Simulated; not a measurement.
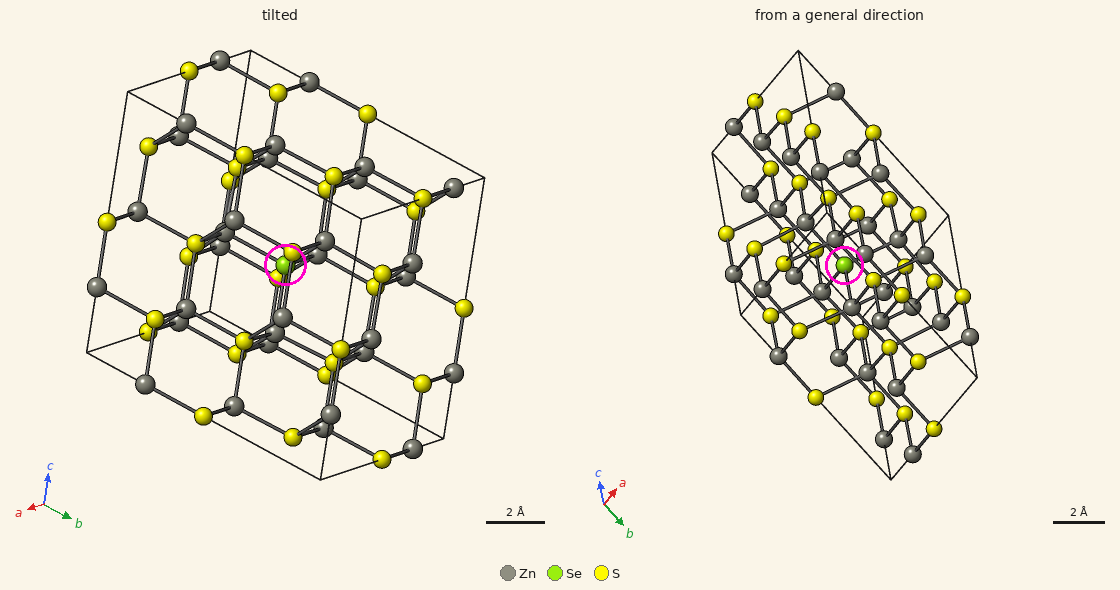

This ball-and-stick model is shown slightly off an axis and from a general direction. The parallelepiped is the supercell. The host is ZnS, in a cell of 32 sites, and the cell is neutral. A ring marks the defect's site.

**What imperfection does the supercell contain?**

Selenium on a sulfur site (a substitutional impurity). It is bonded to four Zn in a tetrahedral arrangement at about 2.4 Å.

The atoms were relaxed in the host's cell with DFT PBEsol, scalar-relativistic, plane waves, PAW.

The PBEsol relaxation behind this (32 atoms in its input) needed 29 s on 8 threads of Arm Neoverse V1, with a peak memory of 1.5 GiB. The machine was shared, so the time is rough. The program was a development build.
